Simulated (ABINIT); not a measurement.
## Geometry relaxation, with input and output: W (part 2 of 2)

The same run, continued: W (1 atom in the cell); Kohn-Sham DFT of a periodic cell, PBEsol, PseudoDojo NC SR PBEsol v0.4.1 standard, no spin polarisation (ABINIT 10.8.3); cutoff 1006.82 eV, 8×8×8 k-mesh, fermi-dirac of 0.05 eV. The structure derives from an entry of the Crystallography Open Database.

Geometry of the input (Å; fractional positions):
```
0.0000  2.0300  2.0300
2.0300  0.0000  2.0300
2.0300  2.0300  0.0000
W  0.0000  0.0000  0.0000
```

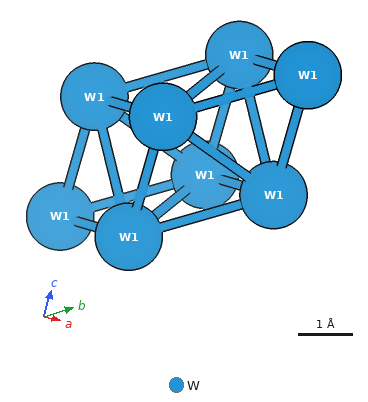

Fig. 1: The geometry at step 2 of the log (ball-and-stick view of the cell of the calculation, seen slightly off an axis; atoms are numbered from 1 in the order of the input).

**Output, continued**
```
 Cartesian coordinates (xcart) [bohr]
  0.00000000000000E+00  0.00000000000000E+00  0.00000000000000E+00
 Reduced coordinates (xred)
  0.00000000000000E+00  0.00000000000000E+00  0.00000000000000E+00
 Cartesian forces (fcart) [Ha/bohr]; max,rms= 0.00000E+00 0.00000E+00 (free atoms)
 -0.00000000000000E+00 -0.00000000000000E+00 -0.00000000000000E+00
 Gradient of E wrt nuclear positions in reduced coordinates (gred)
  0.00000000000000E+00  0.00000000000000E+00  0.00000000000000E+00
 Scale of Primitive Cell (acell) [bohr]
  5.35868319131350E+00  5.35868319131350E+00  5.35868319131350E+00
 Real space primitive translations (rprimd) [bohr]
  0.00000000000000E+00  3.78916122280814E+00  3.78916122280814E+00
  3.78916122280814E+00  0.00000000000000E+00  3.78916122280814E+00
  3.78916122280814E+00  3.78916122280814E+00  0.00000000000000E+00
 Unitary Cell Volume (ucvol) [Bohr^3]=  1.08807604320713E+02
 Angles (23,13,12)= [degrees]
  6.00000000000000E+01  6.00000000000000E+01  6.00000000000000E+01
 Lengths [Bohr]
  5.35868319131349E+00  5.35868319131349E+00  5.35868319131349E+00
 Stress tensor in cartesian coordinates (strten) [Ha/bohr^3]
  6.31923245966171E-05  0.00000000000000E+00  0.00000000000000E+00
  0.00000000000000E+00  6.31923245966223E-05  0.00000000000000E+00
  0.00000000000000E+00  0.00000000000000E+00  6.31923245966101E-05
 Total energy (etotal) [Ha]= -7.58137948672119E+01

 Difference of energy with previous step (new-old):
           Absolute (Ha)=-9.86218E-04
           Relative     =-1.30085E-05

--- Iteration: ( 3/50) Internal Cycle: (1/1)
--------------------------------------------------------------------------------

---SELF-CONSISTENT-FIELD CONVERGENCE--------------------------------------------

--- !BeginCycle
iteration_state: {dtset: 1, itime: 3, icycle: 1, }
solver: {iscf: 7, nstep: 80, nline: 4, wfoptalg: 0, }
tolerances: {tolvrs: 1.00E-12, }
...

     iter   Etot(hartree)      deltaE(h)  residm     vres2
 ETOT  1  -75.813701178469    -7.581E+01 6.724E-05 1.050E+00
 ETOT  2  -75.813807239043    -1.061E-04 2.629E-07 7.961E-02
 ETOT  3  -75.813816364084    -9.125E-06 5.869E-07 1.494E-04
 ETOT  4  -75.813816377659    -1.357E-08 9.182E-09 1.175E-06
 ETOT  5  -75.813816377750    -9.125E-11 8.527E-10 1.997E-09
 ETOT  6  -75.813816377747     2.501E-12 9.790E-11 1.175E-12
 ETOT  7  -75.813816377746     1.492E-12 5.948E-11 1.424E-15

 At SCF step    7       vres2   =  1.42E-15 < tolvrs=  1.00E-12 =>converged.

 Cartesian components of stress tensor (hartree/bohr^3)
  sigma(1 1)= -2.67899539E-06  sigma(3 2)=  0.00000000E+00
  sigma(2 2)= -2.67899539E-06  sigma(3 1)=  0.00000000E+00
  sigma(3 3)= -2.67899539E-06  sigma(2 1)=  0.00000000E+00

--- !ResultsGS
iteration_state: {dtset: 1, itime: 3, icycle: 1, }
comment   : Summary of ground state results
lattice_vectors:
- [  0.0000000,   3.7809240,   3.7809240, ]
- [  3.7809240,   0.0000000,   3.7809240, ]
- [  3.7809240,   3.7809240,   0.0000000, ]
lattice_lengths: [   5.34703,    5.34703,    5.34703, ]
lattice_angles: [ 60.000,  60.000,  60.000, ] # degrees, (23, 13, 12)
lattice_volume:   1.0809953E+02
convergence: {deltae:  1.492E-12, res2:  1.424E-15, residm:  5.948E-11, diffor: null, }
etotal    :  -7.58138164E+01
entropy   :   0.00000000E+00
fermie    :   6.85464447E-01
cartesian_stress_tensor: # hartree/bohr^3
- [ -2.67899539E-06,   0.00000000E+00,   0.00000000E+00, ]
- [  0.00000000E+00,  -2.67899539E-06,   0.00000000E+00, ]
- [  0.00000000E+00,   0.00000000E+00,  -2.67899539E-06, ]
pressure_GPa:   7.8819E-02
xred      :
- [  0.0000E+00,   0.0000E+00,   0.0000E+00,  W]
cartesian_forces: # hartree/bohr
- [ -0.00000000E+00,  -0.00000000E+00,  -0.00000000E+00, ]
force_length_stats: {min:   0.00000000E+00, max:   0.00000000E+00, mean:   0.00000000E+00, }
...

 Integrated electronic density in atomic spheres:
 ------------------------------------------------
 Atom  Sphere_radius  Integrated_density
    1        2.00000         10.18967954

---OUTPUT-----------------------------------------------------------------------

 Cartesian coordinates (xcart) [bohr]
  0.00000000000000E+00  0.00000000000000E+00  0.00000000000000E+00
 Reduced coordinates (xred)
  0.00000000000000E+00  0.00000000000000E+00  0.00000000000000E+00
 Cartesian forces (fcart) [Ha/bohr]; max,rms= 0.00000E+00 0.00000E+00 (free atoms)
 -0.00000000000000E+00 -0.00000000000000E+00 -0.00000000000000E+00
 Gradient of E wrt nuclear positions in reduced coordinates (gred)
  0.00000000000000E+00  0.00000000000000E+00  0.00000000000000E+00
 Scale of Primitive Cell (acell) [bohr]
  5.34703393971753E+00  5.34703393971753E+00  5.34703393971753E+00
 Real space primitive translations (rprimd) [bohr]
  0.00000000000000E+00  3.78092395800889E+00  3.78092395800889E+00
  3.78092395800889E+00  0.00000000000000E+00  3.78092395800889E+00
  3.78092395800889E+00  3.78092395800889E+00  0.00000000000000E+00
 Unitary Cell Volume (ucvol) [Bohr^3]=  1.08099534653143E+02
 Angles (23,13,12)= [degrees]
  6.00000000000000E+01  6.00000000000000E+01  6.00000000000000E+01
 Lengths [Bohr]
  5.34703393971753E+00  5.34703393971753E+00  5.34703393971753E+00
 Stress tensor in cartesian coordinates (strten) [Ha/bohr^3]
 -2.67899538947645E-06  0.00000000000000E+00  0.00000000000000E+00
  0.00000000000000E+00 -2.67899538947299E-06  0.00000000000000E+00
  0.00000000000000E+00  0.00000000000000E+00 -2.67899538947819E-06
 Total energy (etotal) [Ha]= -7.58138163777460E+01

 Difference of energy with previous step (new-old):
           Absolute (Ha)=-2.15105E-05
           Relative     =-2.83728E-07

--- Iteration: ( 4/50) Internal Cycle: (1/1)
--------------------------------------------------------------------------------

---SELF-CONSISTENT-FIELD CONVERGENCE--------------------------------------------

--- !BeginCycle
iteration_state: {dtset: 1, itime: 4, icycle: 1, }
solver: {iscf: 7, nstep: 80, nline: 4, wfoptalg: 0, }
tolerances: {tolvrs: 1.00E-12, }
...

     iter   Etot(hartree)      deltaE(h)  residm     vres2
 ETOT  1  -75.813816231035    -7.581E+01 2.269E-09 1.705E-03
 ETOT  2  -75.813816401782    -1.707E-07 4.430E-10 1.252E-04
 ETOT  3  -75.813816416155    -1.437E-08 9.323E-10 2.836E-07
 ETOT  4  -75.813816416182    -2.768E-11 1.430E-11 1.850E-09
 ETOT  5  -75.813816416180     1.791E-12 6.431E-12 3.706E-12
 ETOT  6  -75.813816416181    -7.248E-13 5.724E-13 4.664E-15

 At SCF step    6       vres2   =  4.66E-15 < tolvrs=  1.00E-12 =>converged.

 Cartesian components of stress tensor (hartree/bohr^3)
  sigma(1 1)=  5.29796590E-09  sigma(3 2)=  0.00000000E+00
  sigma(2 2)=  5.29796590E-09  sigma(3 1)=  0.00000000E+00
  sigma(3 3)=  5.29796590E-09  sigma(2 1)=  0.00000000E+00

--- !ResultsGS
iteration_state: {dtset: 1, itime: 4, icycle: 1, }
comment   : Summary of ground state results
lattice_vectors:
- [  0.0000000,   3.7812569,   3.7812569, ]
- [  3.7812569,   0.0000000,   3.7812569, ]
- [  3.7812569,   3.7812569,   0.0000000, ]
lattice_lengths: [   5.34750,    5.34750,    5.34750, ]
lattice_angles: [ 60.000,  60.000,  60.000, ] # degrees, (23, 13, 12)
lattice_volume:   1.0812809E+02
convergence: {deltae: -7.248E-13, res2:  4.664E-15, residm:  5.724E-13, diffor: null, }
etotal    :  -7.58138164E+01
entropy   :   0.00000000E+00
fermie    :   6.85253382E-01
cartesian_stress_tensor: # hartree/bohr^3
- [  5.29796590E-09,   0.00000000E+00,   0.00000000E+00, ]
- [  0.00000000E+00,   5.29796590E-09,   0.00000000E+00, ]
- [  0.00000000E+00,   0.00000000E+00,   5.29796590E-09, ]
pressure_GPa:  -1.5587E-04
xred      :
- [  0.0000E+00,   0.0000E+00,   0.0000E+00,  W]
cartesian_forces: # hartree/bohr
- [ -0.00000000E+00,  -0.00000000E+00,  -0.00000000E+00, ]
force_length_stats: {min:   0.00000000E+00, max:   0.00000000E+00, mean:   0.00000000E+00, }
...

 Integrated electronic density in atomic spheres:
 ------------------------------------------------
 Atom  Sphere_radius  Integrated_density
    1        2.00000         10.19011560

---OUTPUT-----------------------------------------------------------------------

 Cartesian coordinates (xcart) [bohr]
  0.00000000000000E+00  0.00000000000000E+00  0.00000000000000E+00
 Reduced coordinates (xred)
  0.00000000000000E+00  0.00000000000000E+00  0.00000000000000E+00
 Cartesian forces (fcart) [Ha/bohr]; max,rms= 0.00000E+00 0.00000E+00 (free atoms)
 -0.00000000000000E+00 -0.00000000000000E+00 -0.00000000000000E+00
 Gradient of E wrt nuclear positions in reduced coordinates (gred)
  0.00000000000000E+00  0.00000000000000E+00  0.00000000000000E+00
 Scale of Primitive Cell (acell) [bohr]
  5.34750475782552E+00  5.34750475782552E+00  5.34750475782552E+00
 Real space primitive translations (rprimd) [bohr]
  0.00000000000000E+00  3.78125687668575E+00  3.78125687668575E+00
  3.78125687668575E+00  0.00000000000000E+00  3.78125687668575E+00
  3.78125687668575E+00  3.78125687668575E+00  0.00000000000000E+00
 Unitary Cell Volume (ucvol) [Bohr^3]=  1.08128092373472E+02
 Angles (23,13,12)= [degrees]
  6.00000000000000E+01  6.00000000000000E+01  6.00000000000000E+01
 Lengths [Bohr]
  5.34750475782552E+00  5.34750475782552E+00  5.34750475782552E+00
 Stress tensor in cartesian coordinates (strten) [Ha/bohr^3]
  5.29796589932019E-09  0.00000000000000E+00  0.00000000000000E+00
  0.00000000000000E+00  5.29796590105491E-09  0.00000000000000E+00
  0.00000000000000E+00  0.00000000000000E+00  5.29796589932019E-09
 Total energy (etotal) [Ha]= -7.58138164161811E+01

 Difference of energy with previous step (new-old):
           Absolute (Ha)=-3.84351E-08
           Relative     =-5.06967E-10

 At Broyd/MD step   4, gradients are converged :
  max grad (force/stress) = 5.2980E-07 < tolmxf= 2.0000E-05 ha/bohr (free atoms)

================================================================================

 ----iterations are completed or convergence reached----

 Mean square residual over all n,k,spin=   28.421E-16; max=  57.242E-14
 reduced coordinates (array xred) for    1 atoms
       0.000000000000      0.000000000000      0.000000000000
 rms dE/dt=  0.0000E+00; max dE/dt=  0.0000E+00; dE/dt below (all hartree)
    1       0.000000000000      0.000000000000      0.000000000000

 cartesian coordinates (angstrom) at end:
    1      0.00000000000000     0.00000000000000     0.00000000000000

 cartesian forces (hartree/bohr) at end:
    1     -0.00000000000000    -0.00000000000000    -0.00000000000000
 frms,max,avg= 0.0000000E+00 0.0000000E+00   0.000E+00  0.000E+00  0.000E+00 h/b

 cartesian forces (eV/Angstrom) at end:
    1     -0.00000000000000    -0.00000000000000    -0.00000000000000
 frms,max,avg= 0.0000000E+00 0.0000000E+00   0.000E+00  0.000E+00  0.000E+00 e/A
 length scales=  5.347504757826  5.347504757826  5.347504757826 bohr
              =  2.829777651117  2.829777651117  2.829777651117 angstroms
 Fermi (or HOMO) energy (hartree) =   0.68525   Average Vxc (hartree)=  -0.51972
 Eigenvalues (hartree) for nkpt=  29  k points:
 kpt#   1, nband= 11, wtk=  0.00195, kpt=  0.0000  0.0000  0.0000 (reduced coord)
  -2.01725   -0.67915   -0.67915   -0.67915    0.35281    0.66591    0.66591    0.66591
   0.78451    0.78451    1.15996
      occupation numbers for kpt#   1
   2.00000    2.00000    2.00000    2.00000    2.00000    1.99995    1.99995    1.99995
   0.00000    0.00000    0.00000
 prteigrs : prtvol=0 or 1, do not print more k-points.

--- !EnergyTerms
iteration_state     : {dtset: 1, itime: 4, icycle: 1, }
comment             : Components of total free energy in Hartree
kinetic             :  2.03150026145440E+01
hartree             :  8.11418075080219E+00
xc                  : -1.64666707245510E+01
Ewald energy        : -5.94136418016879E+01
psp_core            :  1.49074471435516E+00
local_psp           : -4.25048647668079E+01
non_local_psp       :  1.26519138442498E+01
internal            : -7.58133353690958E+01
'-kT*entropy'       : -4.81047085309464E-04
total_energy        : -7.58138164161811E+01
total_energy_eV     : -2.06299904128260E+03
band_energy         : -4.71028930237979E+00
...

 Cartesian components of stress tensor (hartree/bohr^3)
  sigma(1 1)=  5.29796590E-09  sigma(3 2)=  0.00000000E+00
  sigma(2 2)=  5.29796590E-09  sigma(3 1)=  0.00000000E+00
  sigma(3 3)=  5.29796590E-09  sigma(2 1)=  0.00000000E+00

-Cartesian components of stress tensor (GPa)         [Pressure= -1.5587E-04 GPa]
- sigma(1 1)=  1.55871538E-04  sigma(3 2)=  0.00000000E+00
- sigma(2 2)=  1.55871538E-04  sigma(3 1)=  0.00000000E+00
- sigma(3 3)=  1.55871538E-04  sigma(2 1)=  0.00000000E+00

== END DATASET(S) ==============================================================
================================================================================

 -outvars: echo values of variables after computation  --------
            acell      5.3475047578E+00  5.3475047578E+00  5.3475047578E+00 Bohr
           etotal     -7.5813816416E+01
            fcart     -0.0000000000E+00 -0.0000000000E+00 -0.0000000000E+00
            rprim      0.0000000000E+00  7.0710678119E-01  7.0710678119E-01
                       7.0710678119E-01  0.0000000000E+00  7.0710678119E-01
                       7.0710678119E-01  7.0710678119E-01  0.0000000000E+00
           strten      5.2979658993E-09  5.2979659011E-09  5.2979658993E-09
                       0.0000000000E+00  0.0000000000E+00  0.0000000000E+00
 Calculation completed.
```

**Trajectory as extended XYZ (Å, eV, eV/Å), 4 frames, from step=0 to step=3**
```
1
Lattice="0.0000 2.0300 2.0300 2.0300 0.0000 2.0300 2.0300 2.0300 0.0000" Properties=species:S:1:pos:R:3:forces:R:3 step=0 energy=-2062.97162
W     0.0000    0.0000    0.0000    0.0000   0.0000   0.0000
1
Lattice="0.0000 2.0051 2.0051 2.0051 0.0000 2.0051 2.0051 2.0051 0.0000" Properties=species:S:1:pos:R:3:forces:R:3 step=1 energy=-2062.99845
W     0.0000    0.0000    0.0000    0.0000   0.0000   0.0000
1
Lattice="0.0000 2.0008 2.0008 2.0008 0.0000 2.0008 2.0008 2.0008 0.0000" Properties=species:S:1:pos:R:3:forces:R:3 step=2 energy=-2062.99904
W     0.0000    0.0000    0.0000    0.0000   0.0000   0.0000
1
Lattice="0.0000 2.0010 2.0010 2.0010 0.0000 2.0010 2.0010 2.0010 0.0000" Properties=species:S:1:pos:R:3:forces:R:3 step=3 energy=-2062.99904
W     0.0000    0.0000    0.0000    0.0000   0.0000   0.0000
```

**Key numbers**

```tsv
quantity	value
outcome	converged
space group (tolerance 0.01 Å)	Fm-3m (225)
electrons treated	14
free energy	−2062.9990 eV
Fermi energy	18.647 eV
gap on the k-point mesh	none (metallic)
pressure	0.00 GPa
final volume	16.02 Å³
largest force (length of the vector) at the end	under 0.001 eV/Å
final cell	a = 2.830 Å, b = 2.830 Å, c = 2.830 Å, α = 60.00°, β = 60.00°, γ = 60.00°
hardware	4 threads of AMD EPYC (Zen 3), 32 GiB of memory available, shared host
wall time	16 s (CPU time 61 s)
peak memory	0.28 GiB
```

**Notes**

Spin–orbit coupling is left out, which matters for W.
